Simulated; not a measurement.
A periodic structure is given below.

```cif
data_structure
_symmetry_space_group_name_H-M 'P m'
_symmetry_Int_Tables_number 6
_cell_length_a 4.7979
_cell_length_b 4.2374
_cell_length_c 5.4440
_cell_angle_alpha 90.000
_cell_angle_beta 90.000
_cell_angle_gamma 90.000
_cell_volume 110.68
loop_
_atom_site_label
_atom_site_type_symbol
_atom_site_symmetry_multiplicity
_atom_site_Wyckoff_symbol
_atom_site_fract_x
_atom_site_fract_y
_atom_site_fract_z
_atom_site_occupancy
Cu1 Cu 1 b 0.70421 0.50000 0.00000 1
Cu2 Cu 1 a 0.29579 0.00000 0.50000 1
Cu3 Cu 1 a 0.84621 0.00000 0.75380 1
Cu4 Cu 1 a 0.84621 0.00000 0.24620 1
Cu5 Cu 1 b 0.15379 0.50000 0.25380 1
Cu6 Cu 1 b 0.15379 0.50000 0.74620 1
Sn1 Sn 1 a 0.34594 0.00000 0.04960 1
Sn2 Sn 1 b 0.65406 0.50000 0.50000 1
```

Question: What would you see if this were drawn?

Answer: Formula: Cu3Sn. The atoms follow space group Pm (No. 6); the Bravais lattice is primitive monoclinic. Content of the cell: 6 Cu, 2 Sn (Z = 2).

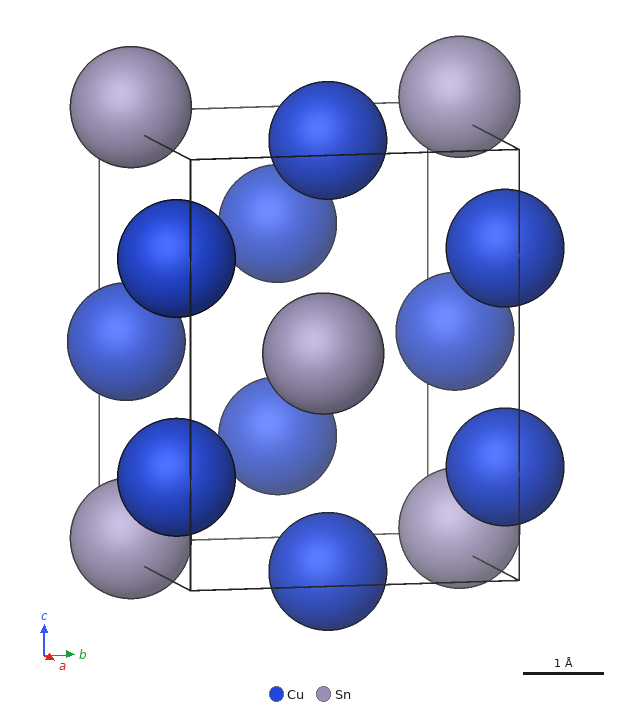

This spheres-only model is shown slightly off an axis. The conventional unit cell is drawn as a box.

The initial geometry was a structure as deposited in the Crystallography Open Database. The cell was then strained or its atoms displaced on purpose. It was the input of a calculation with the program.

At this level of theory the run's own cell isn't at rest (force components up to 2.4 eV/Å), so its distances can differ from those at equilibrium, the more so the softer the solid.

The PBEsol single point behind this (8 atoms in its input) took 4.3 min (wall time) on 2 threads of Intel Xeon at 2.5 GHz (Skylake/Cascade Lake), with a peak memory of 1.5 GiB. The command was `dft run input.yaml --threads 2 --pin off --max-ram 5120MiB --backend cpu --events-out ev --progress --plain --runs-dir out`. The host was shared, so the time is rough. The program was a development build.
